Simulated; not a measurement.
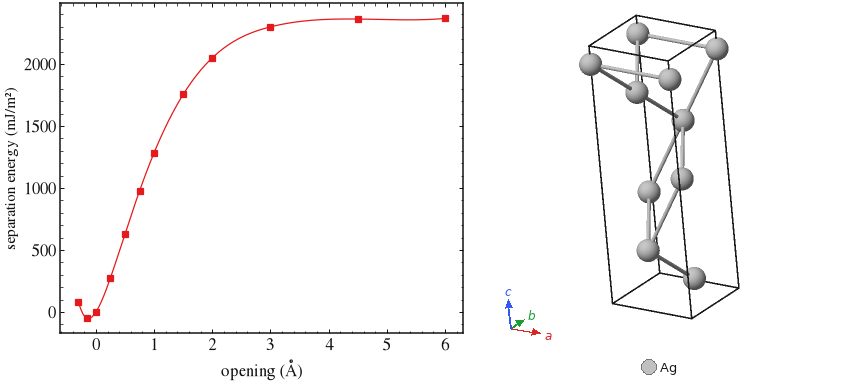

Computed with an electronic-structure code: rigid opening of a crystal across a plane by lengthening cell vector c along the normal, one cut a cell, unrelaxed, by plane-wave density functional theory with PAW datasets, free energies less that of the undisturbed cell; scalar-relativistic. Level: PBEsol, no spin polarisation.

```csv
setting,value
wave cutoff,420 eV
k mesh,16×10×5
occupations,Gaussian
smearing width,0.15 eV
k shift,"(0, 0, 0) (mesh steps)"
start,as given
height of the cut,0 (fraction of cell vector c)
```

Starting cell:
```
CELL_PARAMETERS angstrom
-1.65565 1.65565 -1.65565
-3.31131 -3.31131 0.00000
-1.65565 4.96696 8.27827
ATOMIC_POSITIONS crystal
Ag 0.71429 0.57143 0.07141
Ag 0.00000 0.00000 0.92855
Ag 0.14286 0.71429 0.35712
Ag 0.42857 0.14286 0.21426
Ag 0.57143 0.85714 0.64284
Ag 0.85714 0.28571 0.49998
Ag 0.28571 0.42857 0.78569
```

Figure. Separation energy against opening for Ag, space group Im-3m (No. 229). The cell is drawn beside the plot.

The energy levels off at about 2370 mJ/m², the work of separating the two rigid halves, or 1180 mJ/m² for each new face on average. The energy falls towards negative values, so the start isn't a stationary minimum along this path. The separation energy is 81.6 mJ/m² at opening −0.30 Å and 2367.9 mJ/m² at 6.00 Å; the lowest computed point is at opening −0.15 Å (−50.6 mJ/m²), in a single well. The greatest sampled traction is 14.3 GPa. The opening at greatest traction is 0.5 Å.

Limits of the calculation: reference crystal is not relaxed.

Timing: 12 of the runs behind this (PBEsol single point; inputs of 7 atoms) took 73 s to 2.1 min of wall time each (median 90 s), on 2 threads of Arm Neoverse V2. Launch command: `dft run input.yaml --threads 2 --pin off --max-ram 5120MiB --backend cpu --events-out ev --progress --plain --runs-dir out`. The hosts were shared with other jobs. The program was a development build.
